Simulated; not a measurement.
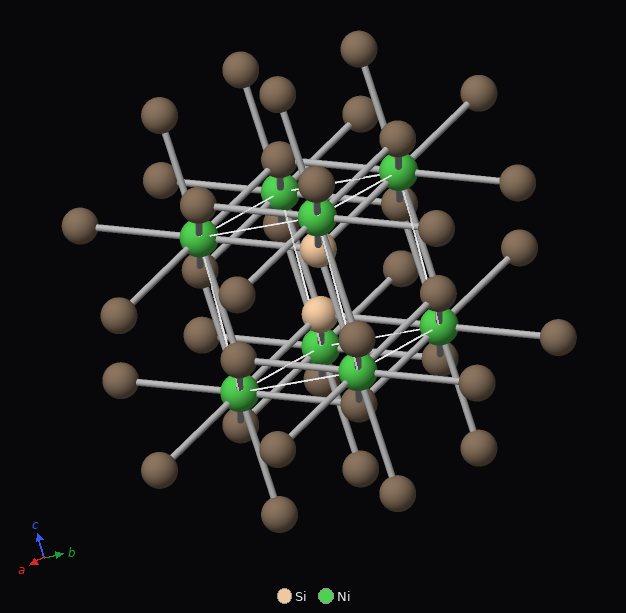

Ball-and-stick representation of a periodic structure, projected slightly off an axis. Thin lines show the simulation cell, with boundary atoms drawn in all their periodic places. Periodic images bonded to atoms of the box are shown as well, in fainter colours.

```yaml
crystal:
  lattice:
    - [0.00000, 2.72343, 2.72343]
    - [2.72343, 0.00000, 2.72343]
    - [2.72343, 2.72343, 0.00000]
  atoms:
    - { symbol: Si, position: [0.25000, 0.25000, 0.25000] }
    - { symbol: Si, position: [0.75000, 0.75000, 0.75000] }
    - { symbol: Ni, position: [0.00000, 0.00000, 0.00000] }
```

The calculation used DFT LDA, scalar-relativistic, plane waves, PAW, with a cutoff energy of 420 eV, Brillouin-zone sampling on a 14×14×14 mesh, Gaussian smearing of 0.1 eV, no spin polarisation (a spin-restricted run, not always the ground state).

### How are the electrons shared out in a Bader analysis?

Si +0.44 e; Ni -0.89 e.

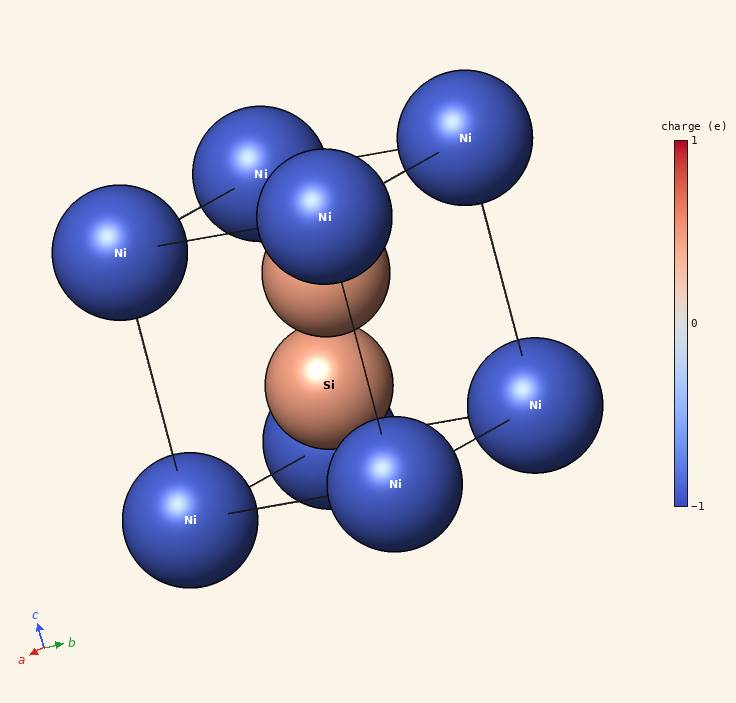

The atoms coloured by those charges.

Origin of the cell: a structure as deposited in the Crystallography Open Database. Earlier steps of the study, as a rule a relaxation of our own, may have changed the cell and positions, so they can lie some per cent off the listed ones. It was run through an electronic-structure code as a DFT input.

At this level of theory the run's own cell isn't at rest (stretched, at -8 GPa), so its distances can differ from those at equilibrium, the more so the softer the solid.

Cost: a run of the LDA single point behind this (3 atoms in its input) took 25 s (wall time) on one thread of Intel Xeon 6975P-C (Granite Rapids), with a peak memory of 0.44 GiB. The command was `dft run input.yaml --threads 1 --pin off --max-ram 2560MiB --backend cpu --events-out ev --progress --plain --runs-dir out`. The host was shared with other jobs. The program was a development build.
